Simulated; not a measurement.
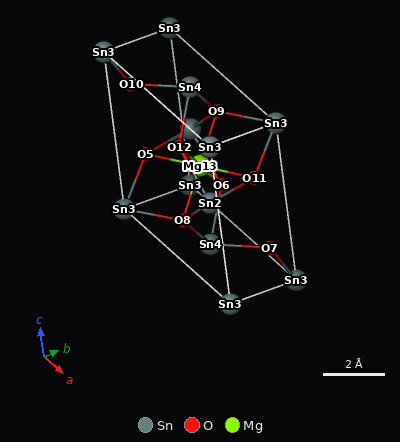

Fig. 1: The input geometry (ball-and-stick view of the cell of the calculation, seen slightly off an axis; atoms are numbered from 1 in the order of the input). Near neighbours in the crystal (not all of them lie inside the picture): Sn has 6 O at 2.02 to 2.21 Å; O has 1 Mg at 1.97 to 2.12 Å and 3 Sn at 2.07 to 2.21 Å; O has 3 Sn at 2.02 to 2.05 Å; Mg has 6 O at 1.97 to 2.12 Å.

Run report: MgSn4O8 (charge +2), nudged elastic band (part 1 of 2)

- system: MgSn4O8 (defect cell, 13 atoms in the cell, total charge +2)
- method: DFT PBE, scalar-relativistic, plane waves, PAW, no spin polarisation

The structure derives from a Materials Project entry. It belongs to a series of runs on one base structure; here: climbing-image band for the jump of Mg by 3.21 A. Figures and captions count atoms from 1; the log counts them from 0 in places.

**Output**
```
Warning: neb: disabling space-group detection — the band's intermediate images generally break the endpoint symmetry, so no spatial operation reduces the k-mesh or symmetrises the density, except that a semilocal band can use its path's symmetry ahead of convergence; time reversal is kept, so that k and −k are solved as one point where they differ and the mesh holds both, and exact exchange and, on two spinor components, a DFT+U term hold to it where the run has them: on two components no moment then forms, and a state that bears one, which a typed moment (crystal.atoms[].spin; refused beside efield: under a hybrid functional) reaches, can lie lower, under hf by electronvolts; crystal.symmetry.detect: false (a key that needs symmetry detection or time reversal refuses this as the deck is read) with time_reversal: false beside it drops time reversal too
Engine: dft, aarch64-unknown-linux-gnu
Pseudopotentials: kind: paw
Pseudopotential: Sn, paw, valence charge 14, recommended cutoff 420 eV (normal), Sn.paw
Pseudopotential: O, paw, valence charge 6, recommended cutoff 420 eV (normal), O.paw
Pseudopotential: Mg, paw, valence charge 10, recommended cutoff 420 eV (normal), Mg.paw
Functional definition: PBE
  parameter kappa = 0.804
  parameter beta = 0.06672455060314922
  exchange = pbe_x(kappa = kappa, mu = beta*pi^2/3)
  correlation = pbe_c(beta = beta)
parallel-image band execution: 4 concurrent image workers
NEB image 0
Crystal: 13 atoms, lattice volume = 150.926 Å³
Basis set: ecut = 420 eV, 2975 PW (Γ), exchange–correlation on 80×80×80 points (8 copies of the dense FFT grid, shifted against one another)
Bands: 69, of which v1, the nominal top of the filled ones, is band 56 counted from 1 (55 counted from 0)
Symmetry: 1 space group operations
k-points: 14 of 27 (time reversal used)
Non-local potential: Sn, projectors of the file, l = 0: 2, l = 1: 2, l = 2: 2, l = 3: 2
Non-local potential: O, projectors of the file, l = 0: 2, l = 1: 2, l = 2: 1
Non-local potential: Mg, projectors of the file, l = 0: 3, l = 1: 2, l = 2: 1
PAW form: soft (Blöchl's): semilocal exchange-correlation on the pseudo side does not see the compensation charge
PAW one-centre angular grid: Sn, 590 points (default); XC on 64 Gauss nodes
PAW one-centre angular grid: O, 110 points (default); XC on 64 Gauss nodes
PAW one-centre angular grid: Mg, 110 points (default); XC on 64 Gauss nodes
Initial density: superposition of atomic densities (neutral atoms scaled as one to the charged cell's electrons: chi_scale 0, normalization atom), corrected by the library's trained network
Initial wavefunctions: pseudopotential atomic-orbital guess
Functional: x = pbe(κ = 0.804, μ = 0.2195149727645171), c = pbe(β = 0.06672455060314922)
SCF iter   1: F=—  HF=-30585.887718 eV  |F-HF|=—  |Δ(HF+E_count)|=         —  Δρ=4.58e-2  dr2=2.17e0  ethr=1.77e-3  ⟨swp⟩=6.4  Hψ=3893  notcnv=0  defer=16
preconditioner: auto → Resta (q_TF=auto, 2.596 Å⁻¹)  ε∞=3.5  [insulator: Δε(μ)=1.158 eV  Ē_g=19.636 eV  σ=0.020 eV  W_gap=1.00  n_scr=42 (ndim 8)  ℏωp=30.8 eV  f_vac=0.034  D(μ)=0.00/eV (n_scr^D=0)  ε∞_Penn≈3.5]
SCF iter   2: F=—  HF=-30585.034554 eV  |F-HF|=—  |Δ(HF+E_count)|=   8.53e-1  Δρ=1.86e-2  dr2=4.41e-1  ethr=1.77e-3  ⟨swp⟩=3.0  Hψ=1959  notcnv=0  defer=113
SCF iter   3: F=—  HF=-30584.809734 eV  |F-HF|=—  |Δ(HF+E_count)|=   2.25e-1  Δρ=5.55e-3  dr2=4.56e-2  ethr=3.94e-4  ⟨swp⟩=2.2  Hψ=1695  notcnv=0  defer=113
SCF iter   4: F=—  HF=-30584.791563 eV  |F-HF|=—  |Δ(HF+E_count)|=   1.82e-2  Δρ=1.67e-3  dr2=4.48e-3  ethr=4.07e-5  ⟨swp⟩=2.0  Hψ=1308  notcnv=0  defer=113
SCF iter   5: F=—  HF=-30584.791399 eV  |F-HF|=—  |Δ(HF+E_count)|=   1.64e-4  Δρ=7.56e-4  dr2=7.35e-4  ethr=4.00e-6  ⟨swp⟩=2.0  Hψ=1705  notcnv=0  defer=113
SCF iter   6: F=—  HF=-30584.791573 eV  |F-HF|=—  |Δ(HF+E_count)|=   1.74e-4  Δρ=6.06e-4  dr2=4.91e-4  ethr=6.57e-7  ⟨swp⟩=2.0  Hψ=1301  notcnv=0  defer=113
SCF iter   7: F=—  HF=-30584.791517 eV  |F-HF|=—  |Δ(HF+E_count)|=   5.61e-5  Δρ=7.00e-5  dr2=7.92e-6  ethr=4.38e-7  ⟨swp⟩=2.0  Hψ=1204  notcnv=0  defer=113
SCF iter   8: F=—  HF=-30584.791592 eV  |F-HF|=—  |Δ(HF+E_count)|=   7.50e-5  Δρ=3.59e-5  dr2=1.77e-6  ethr=7.07e-9  ⟨swp⟩=2.0  Hψ=1706  notcnv=0  defer=113
SCF iter   9: F=—  HF=-30584.791592 eV  |F-HF|=—  |Δ(HF+E_count)|=   3.80e-7  Δρ=2.02e-5  dr2=5.61e-7  ethr=1.58e-9  ⟨swp⟩=2.0  Hψ=1300  notcnv=0  defer=113
SCF iter  10: F=-30584.791592 eV  HF=-30584.791592 eV  |F-HF|=2.89e-8  |Δ(HF+E_count)|=   4.28e-8  Δρ=4.63e-6  dr2=4.17e-8  ethr=8.93e-11  ⟨swp⟩=4.0  Hψ=3858  notcnv=0
SCF 1 converged in 10 iterations: F = -30584.791592 eV  dr2 = 4.17e-8
  greatest PAW one-centre occupation: 1.000 electrons in one spin orbital (limit 2), on the Mg atom at site 12 (counted from 0), in its partial waves of l = 0
NSCF: frozen V_eff on 14 k-points
NEB image 6
SCF iter   1: F=—  HF=-30585.887737 eV  |F-HF|=—  |Δ(HF+E_count)|=         —  Δρ=4.58e-2  dr2=2.17e0  ethr=1.77e-3  ⟨swp⟩=6.4  Hψ=3909  notcnv=0  defer=13
SCF iter   2: F=—  HF=-30585.034553 eV  |F-HF|=—  |Δ(HF+E_count)|=   8.53e-1  Δρ=1.86e-2  dr2=4.41e-1  ethr=1.77e-3  ⟨swp⟩=3.0  Hψ=1959  notcnv=0  defer=113
SCF iter   3: F=—  HF=-30584.809736 eV  |F-HF|=—  |Δ(HF+E_count)|=   2.25e-1  Δρ=5.54e-3  dr2=4.56e-2  ethr=3.94e-4  ⟨swp⟩=2.2  Hψ=1695  notcnv=0  defer=113
SCF iter   4: F=—  HF=-30584.791563 eV  |F-HF|=—  |Δ(HF+E_count)|=   1.82e-2  Δρ=1.67e-3  dr2=4.48e-3  ethr=4.07e-5  ⟨swp⟩=2.0  Hψ=1307  notcnv=0  defer=113
SCF iter   5: F=—  HF=-30584.791399 eV  |F-HF|=—  |Δ(HF+E_count)|=   1.64e-4  Δρ=7.55e-4  dr2=7.33e-4  ethr=4.00e-6  ⟨swp⟩=2.0  Hψ=1705  notcnv=0  defer=113
SCF iter   6: F=—  HF=-30584.791573 eV  |F-HF|=—  |Δ(HF+E_count)|=   1.74e-4  Δρ=6.06e-4  dr2=4.92e-4  ethr=6.55e-7  ⟨swp⟩=2.0  Hψ=1301  notcnv=0  defer=113
SCF iter   7: F=—  HF=-30584.791514 eV  |F-HF|=—  |Δ(HF+E_count)|=   5.90e-5  Δρ=7.00e-5  dr2=7.92e-6  ethr=4.39e-7  ⟨swp⟩=2.0  Hψ=1204  notcnv=0  defer=113
SCF iter   8: F=—  HF=-30584.791592 eV  |F-HF|=—  |Δ(HF+E_count)|=   7.80e-5  Δρ=3.57e-5  dr2=1.75e-6  ethr=7.07e-9  ⟨swp⟩=2.0  Hψ=1708  notcnv=0  defer=113
SCF iter   9: F=—  HF=-30584.791592 eV  |F-HF|=—  |Δ(HF+E_count)|=   3.88e-7  Δρ=2.03e-5  dr2=5.65e-7  ethr=1.56e-9  ⟨swp⟩=2.0  Hψ=1300  notcnv=0  defer=113
SCF iter  10: F=-30584.791592 eV  HF=-30584.791592 eV  |F-HF|=2.85e-8  |Δ(HF+E_count)|=   4.03e-8  Δρ=4.63e-6  dr2=4.17e-8  ethr=8.93e-11  ⟨swp⟩=4.0  Hψ=3858  notcnv=0
SCF 2 converged in 10 iterations: F = -30584.791592 eV  dr2 = 4.17e-8
[... from here on the iterations of each SCF are left out, up to the last one ...]
NSCF: frozen V_eff on 14 k-points
NEB end point (image 0): max|allowed force component| = 1.580e-2 eV/Å (the criterion of neb.relax_end_points is 1.000e-2)
NEB end point (image 6): max|allowed force component| = 1.580e-2 eV/Å (the criterion of neb.relax_end_points is 1.000e-2)
NEB image 1
preconditioner: auto → Resta (q_TF=auto, 2.596 Å⁻¹)  ε∞=3.5  [insulator: Δε(μ)=0.944 eV  Ē_g=19.688 eV  σ=0.020 eV  W_gap=1.00  n_scr=42 (ndim 8)  ℏωp=30.8 eV  f_vac=0.033  D(μ)=0.00/eV (n_scr^D=0)  ε∞_Penn≈3.5]
SCF 3 converged in 10 iterations: F = -30583.763972 eV  dr2 = 2.80e-8
NEB image 2
preconditioner: auto → Resta (q_TF=auto, 2.596 Å⁻¹)  ε∞=3.5  [insulator: Δε(μ)=0.827 eV  Ē_g=19.685 eV  σ=0.020 eV  W_gap=1.00  n_scr=42 (ndim 8)  ℏωp=30.8 eV  f_vac=0.033  D(μ)=0.00/eV (n_scr^D=0)  ε∞_Penn≈3.5]
SCF 4 converged in 10 iterations: F = -30581.278518 eV  dr2 = 2.63e-8
NEB image 3
preconditioner: auto → Resta (q_TF=auto, 2.596 Å⁻¹)  ε∞=3.5  [insulator: Δε(μ)=0.803 eV  Ē_g=19.684 eV  σ=0.020 eV  W_gap=1.00  n_scr=42 (ndim 8)  ℏωp=30.8 eV  f_vac=0.034  D(μ)=0.00/eV (n_scr^D=0)  ε∞_Penn≈3.5]
SCF 5 converged in 10 iterations: F = -30579.653243 eV  dr2 = 1.31e-8
NEB image 4
SCF 6 converged in 10 iterations: F = -30581.278518 eV  dr2 = 2.66e-8
NEB image 5
SCF 7 converged in 10 iterations: F = -30583.763972 eV  dr2 = 2.78e-8
NEB iter   1: max|band force component| = 8.003e0 eV/Å  barrier→ = 5.1383 eV  barrier← = 5.1383 eV  Δτ_max = 0.1932 Å  (70 SCF iters)
NEB image 1
Initial density: handed on by an earlier stage of this run
Initial wavefunctions: those handed on with the density
preconditioner: auto → Resta (q_TF=auto, 2.596 Å⁻¹)  ε∞=3.6  [insulator: Δε(μ)=1.045 eV  Ē_g=19.261 eV  σ=0.020 eV  W_gap=1.00  n_scr=42 (ndim 8)  ℏωp=30.8 eV  f_vac=0.041  D(μ)=0.00/eV (n_scr^D=0)  ε∞_Penn≈3.6]
SCF 8 converged in 10 iterations: F = -30584.364668 eV  dr2 = 1.59e-8
NEB image 2
preconditioner: auto → Resta (q_TF=auto, 2.596 Å⁻¹)  ε∞=3.5  [insulator: Δε(μ)=1.090 eV  Ē_g=19.347 eV  σ=0.020 eV  W_gap=1.00  n_scr=42 (ndim 8)  ℏωp=30.8 eV  f_vac=0.044  D(μ)=0.00/eV (n_scr^D=0)  ε∞_Penn≈3.5]
SCF 9 converged in 10 iterations: F = -30583.471476 eV  dr2 = 2.64e-8
NEB image 3
preconditioner: auto → Resta (q_TF=auto, 2.596 Å⁻¹)  ε∞=3.5  [insulator: Δε(μ)=1.140 eV  Ē_g=19.392 eV  σ=0.020 eV  W_gap=1.00  n_scr=42 (ndim 8)  ℏωp=30.8 eV  f_vac=0.046  D(μ)=0.00/eV (n_scr^D=0)  ε∞_Penn≈3.5]
SCF 10 converged in 10 iterations: F = -30582.938477 eV  dr2 = 2.34e-8
NEB image 4
SCF 11 converged in 10 iterations: F = -30583.471476 eV  dr2 = 2.65e-8
NEB image 5
SCF 12 converged in 10 iterations: F = -30584.364668 eV  dr2 = 1.66e-8
NEB iter   2: max|band force component| = 4.590e0 eV/Å  barrier→ = 1.8531 eV  barrier← = 1.8531 eV  Δτ_max = 0.1318 Å  (50 SCF iters)
[... from here on the SCF iterations and repeated set-up lines of each step are left out, up to the last step ...]
NEB image 1
SCF 13 converged in 9 iterations: F = -30584.501906 eV  dr2 = 1.00e-8
NEB image 2
SCF 14 converged in 9 iterations: F = -30584.267318 eV  dr2 = 2.07e-8
NEB image 3
SCF 15 converged in 9 iterations: F = -30584.313963 eV  dr2 = 4.12e-8
NEB image 4
SCF 16 converged in 9 iterations: F = -30584.267318 eV  dr2 = 2.07e-8
NEB image 5
SCF 17 converged in 9 iterations: F = -30584.501906 eV  dr2 = 1.00e-8
NEB iter   3: max|band force component| = 1.893e0 eV/Å  barrier→ = 0.5243 eV  barrier← = 0.5243 eV  Δτ_max = 0.0971 Å  (45 SCF iters)
NEB image 1
SCF 18 converged in 9 iterations: F = -30584.553177 eV  dr2 = 1.81e-8
NEB image 2
SCF 19 converged in 9 iterations: F = -30584.498596 eV  dr2 = 2.52e-8
NEB image 3
SCF 20 converged in 9 iterations: F = -30584.706344 eV  dr2 = 2.46e-8
NEB image 4
SCF 21 converged in 9 iterations: F = -30584.498596 eV  dr2 = 2.52e-8
NEB image 5
SCF 22 converged in 9 iterations: F = -30584.553177 eV  dr2 = 1.79e-8
NEB iter   4: max|band force component| = 7.009e-1 eV/Å  barrier→ = 0.2930 eV  barrier← = 0.2930 eV  Δτ_max = 0.0577 Å  (45 SCF iters)
NEB image 1
SCF 23 converged in 8 iterations: F = -30584.557070 eV  dr2 = 7.12e-8
NEB image 2
SCF 24 converged in 9 iterations: F = -30584.552973 eV  dr2 = 1.08e-8
NEB image 3
SCF 25 converged in 9 iterations: F = -30584.780890 eV  dr2 = 7.04e-9
NEB image 4
SCF 26 converged in 9 iterations: F = -30584.552973 eV  dr2 = 1.08e-8
NEB image 5
SCF 27 converged in 8 iterations: F = -30584.557070 eV  dr2 = 7.24e-8
NEB iter   5: max|band force component| = 2.592e-1 eV/Å  barrier→ = 0.2386 eV  barrier← = 0.2386 eV  CI = image 4  Δτ_max = 0.1854 Å  (43 SCF iters)
NEB image 1
SCF 28 converged in 9 iterations: F = -30584.521361 eV  dr2 = 7.44e-9
NEB image 2
SCF 29 converged in 9 iterations: F = -30584.571055 eV  dr2 = 2.27e-8
NEB image 3
SCF 30 converged in 8 iterations: F = -30584.756363 eV  dr2 = 4.14e-8
NEB image 4
SCF 31 converged in 9 iterations: F = -30584.489985 eV  dr2 = 3.01e-8
NEB image 5
SCF 32 converged in 8 iterations: F = -30584.591596 eV  dr2 = 8.21e-8
NEB iter   6: max|band force component| = 3.987e-1 eV/Å  barrier→ = 0.3016 eV  barrier← = 0.3016 eV  CI = image 4  Δτ_max = 0.0756 Å  (43 SCF iters)
NEB image 1
SCF 33 converged in 8 iterations: F = -30584.517294 eV  dr2 = 1.53e-8
NEB image 2
SCF 34 converged in 9 iterations: F = -30584.631328 eV  dr2 = 3.19e-8
NEB image 3
SCF 35 converged in 9 iterations: F = -30584.731714 eV  dr2 = 4.81e-9
NEB image 4
SCF 36 converged in 8 iterations: F = -30584.486623 eV  dr2 = 8.64e-8
NEB image 5
SCF 37 converged in 9 iterations: F = -30584.627906 eV  dr2 = 6.62e-9
NEB iter   7: max|band force component| = 2.480e-1 eV/Å  barrier→ = 0.3050 eV  barrier← = 0.3050 eV  CI = image 4  Δτ_max = 0.0287 Å  (43 SCF iters)
NEB image 1
SCF 38 converged in 9 iterations: F = -30584.526209 eV  dr2 = 2.40e-9
NEB image 2
SCF 39 converged in 9 iterations: F = -30584.641975 eV  dr2 = 4.85e-9
NEB image 3
SCF 40 converged in 8 iterations: F = -30584.742487 eV  dr2 = 5.89e-8
NEB image 4
SCF 41 converged in 7 iterations: F = -30584.487803 eV  dr2 = 9.09e-9
NEB image 5
SCF 42 converged in 8 iterations: F = -30584.636049 eV  dr2 = 9.15e-8
NEB iter   8: max|band force component| = 1.580e-1 eV/Å  barrier→ = 0.3038 eV  barrier← = 0.3038 eV  CI = image 4  Δτ_max = 0.0207 Å  (41 SCF iters)
NEB image 1
preconditioner: auto → Resta (q_TF=auto, 2.596 Å⁻¹)  ε∞=3.6  [insulator: Δε(μ)=0.985 eV  Ē_g=19.132 eV  σ=0.020 eV  W_gap=1.00  n_scr=42 (ndim 8)  ℏωp=30.8 eV  f_vac=0.040  D(μ)=0.00/eV (n_scr^D=0)  ε∞_Penn≈3.6]
SCF 43 converged in 6 iterations: F = -30584.527570 eV  dr2 = 8.04e-8
NEB image 2
preconditioner: auto → Resta (q_TF=auto, 2.596 Å⁻¹)  ε∞=3.6  [insulator: Δε(μ)=0.996 eV  Ē_g=19.156 eV  σ=0.020 eV  W_gap=1.00  n_scr=42 (ndim 8)  ℏωp=30.8 eV  f_vac=0.042  D(μ)=0.00/eV (n_scr^D=0)  ε∞_Penn≈3.6]
SCF 44 converged in 7 iterations: F = -30584.643189 eV  dr2 = 6.65e-8
NEB image 3
preconditioner: auto → Resta (q_TF=auto, 2.596 Å⁻¹)  ε∞=3.6  [insulator: Δε(μ)=1.014 eV  Ē_g=19.167 eV  σ=0.020 eV  W_gap=1.00  n_scr=42 (ndim 8)  ℏωp=30.8 eV  f_vac=0.043  D(μ)=0.00/eV (n_scr^D=0)  ε∞_Penn≈3.6]
SCF 45 converged in 7 iterations: F = -30584.744453 eV  dr2 = 2.24e-8
NEB image 4
preconditioner: auto → Resta (q_TF=auto, 2.596 Å⁻¹)  ε∞=3.6  [insulator: Δε(μ)=0.978 eV  Ē_g=19.126 eV  σ=0.020 eV  W_gap=1.00  n_scr=42 (ndim 8)  ℏωp=30.8 eV  f_vac=0.040  D(μ)=0.00/eV (n_scr^D=0)  ε∞_Penn≈3.6]
SCF 46 converged in 6 iterations: F = -30584.488087 eV  dr2 = 4.11e-8
NEB image 5
iter 1 solved again at ethr=1.02e-6 eV; its pass at ethr=3.10e-3 eV (dr2=1.14e-3 eV) is discarded
SCF iter   1: F=—  HF=-30584.637839 eV  |F-HF|=—  |Δ(HF+E_count)|=         —  Δρ=1.25e-3  dr2=1.16e-3  ethr=1.02e-6  ⟨swp⟩=3.1  Hψ=3341  notcnv=0
preconditioner: auto → Resta (q_TF=auto, 2.596 Å⁻¹)  ε∞=3.6  [insulator: Δε(μ)=0.996 eV  Ē_g=19.150 eV  σ=0.020 eV  W_gap=1.00  n_scr=42 (ndim 8)  ℏωp=30.8 eV  f_vac=0.042  D(μ)=0.00/eV (n_scr^D=0)  ε∞_Penn≈3.6]
SCF iter   2: F=—  HF=-30584.637490 eV  |F-HF|=—  |Δ(HF+E_count)|=   3.49e-4  Δρ=5.85e-4  dr2=2.40e-4  ethr=1.02e-6  ⟨swp⟩=2.0  Hψ=1164  notcnv=0
SCF iter   3: F=—  HF=-30584.637434 eV  |F-HF|=—  |Δ(HF+E_count)|=   5.56e-5  Δρ=1.62e-4  dr2=3.35e-5  ethr=2.14e-7  ⟨swp⟩=2.2  Hψ=1670  notcnv=0
SCF iter   4: F=—  HF=-30584.637406 eV  |F-HF|=—  |Δ(HF+E_count)|=   2.77e-5  Δρ=8.09e-5  dr2=8.04e-6  ethr=3.00e-8  ⟨swp⟩=2.0  Hψ=1278  notcnv=0
SCF iter   5: F=—  HF=-30584.637405 eV  |F-HF|=—  |Δ(HF+E_count)|=   8.26e-7  Δρ=2.14e-5  dr2=6.42e-7  ethr=7.18e-9  ⟨swp⟩=2.0  Hψ=1159  notcnv=0
SCF iter   6: F=-30584.637405 eV  HF=-30584.637405 eV  |F-HF|=3.49e-8  |Δ(HF+E_count)|=   8.36e-8  Δρ=8.74e-6  dr2=9.49e-8  ethr=8.93e-11  ⟨swp⟩=5.0  Hψ=3673  notcnv=0
SCF 47 converged in 6 iterations: F = -30584.637405 eV  dr2 = 9.49e-8
NEB image 1
NSCF: frozen V_eff on 14 k-points
NEB image 2
NSCF: frozen V_eff on 14 k-points
NEB image 3
NSCF: frozen V_eff on 14 k-points
NEB image 5
NSCF: frozen V_eff on 14 k-points
NEB image 4
NSCF: frozen V_eff on 14 k-points
the band table was solved once a step of the walk had ended and its energy, with any forces and stress, was formed, with the checks that follow a solve (4009 applications of the Hamiltonian). They found nothing against the state; the energy, forces and stress were not computed again (output.eigenvalues in the input reference)
NEB iter   9: max|band force component| = 4.040e-2 eV/Å  barrier→ = 0.3035 eV  barrier← = 0.3035 eV  CI = image 4  Δτ_max = 0.0000 Å  (32 SCF iters)
```

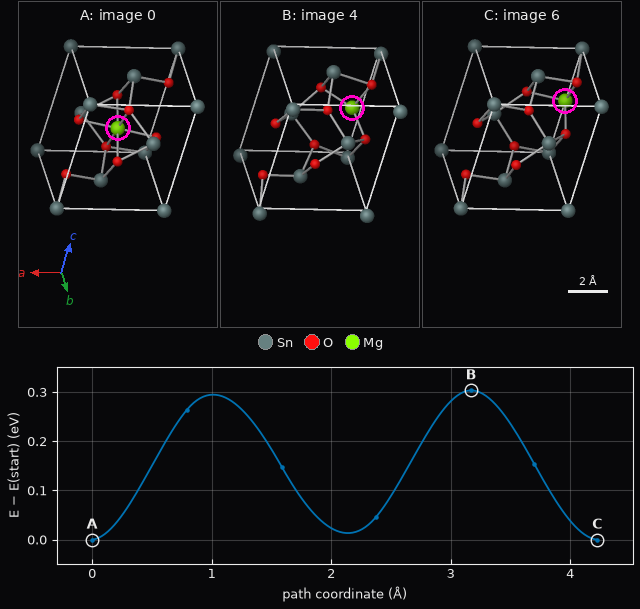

Fig. 2: Images of the last band (counted from 0; ball-and-stick, simulation cell, seen at an oblique angle), with the moving atom and its periodic copies ringed, above the energy along the path; the line is a cubic interpolation that uses the forces. The highest image is number 4, 0.304 eV above the start and 0.304 eV above the end (the climbing image); start and end have the same energy. The path is 4.23 Å long, and Mg13 moves most (3.21 Å). The band converged in 9 iterations.

```
SCF converged after 6 iterations
Free energy (F): -30584.488087 eV
Harris-Foulkes:  -30584.488087 eV  (|F-HF|=9.94e-9)
Internal energy: -30584.488087 eV  (E = F + TS)
E sigma→0 (E₀):  -30584.488087 eV
Fermi energy:    9.896121 eV
--- Per-component energies (eV) ---
  E_band       = -489.231864
  E_kinetic    = 2213.858830
  E_local      = -6916.825641  (includes V_loc(G=0)·N_el)
  E_nonlocal   = 358.892832
  E_hartree    = 3399.773057
  E_xc         = -2121.320026
  E_vxc        = -1142.627897  (∫ρ·V_xc dr)
  E_paw        = -18145.382425  (= ΣΔE_a)
  E_vpaw       = -1802.102698  (= ΣTr[D̂ρ^β])
  E_aug_tail   = 0.019391  (compensation charges beyond the density's cutoff)
  E_ewald      = -9373.504104
  E_smearing   = -0.000000  (= −TS)
  E_closure    = 0.000000  (closes the sum)
  E_deformation_potential = 37.091586  (in the stress; not in F)
  Σ components = -30584.488087   (vs F -30584.488087, Δ=0.00e0)
--- Forces (eV/Å), atoms counted from 1 ---
  atom   1  Sn    -0.00385627     0.00296114     0.00209832
  atom   2  Sn     0.00383707    -0.00297831     0.00218832
  atom   3  Sn    -0.00632663    -0.01195132    -0.00262033
  atom   4  Sn     0.00632069     0.01197107    -0.00259516
  atom   5  O     -0.00225936     0.00440799     0.00303116
  atom   6  O     -0.00007645     0.00331692     0.00077050
  atom   7  O      0.00135015     0.00364929     0.00000067
  atom   8  O      0.00129439    -0.00342269    -0.00127161
  atom   9  O     -0.00129554     0.00342313    -0.00127280
  atom  10  O     -0.00136595    -0.00363678    -0.00000538
  atom  11  O      0.00010667    -0.00329150     0.00077740
  atom  12  O      0.00225658    -0.00441992     0.00303414
  atom  13  Mg     0.00001454    -0.00002902    -0.00415706
  max |Σ_I F_I| component: 2.18e-5 eV/Å
--- Band table (eV; the first three rows and the last of 14) ---
```

Timing: a run of the PBE path search behind this (13 atoms in its input) took 5.5 min on 4 threads of Arm Neoverse V1, with a peak memory of 1.1 GiB. The command was `dft run input.yaml --threads 4 --pin off --max-ram 8192MiB --backend cpu --events-out ev --progress --plain --runs-dir out`. The host was shared with other jobs. The program was a development build.
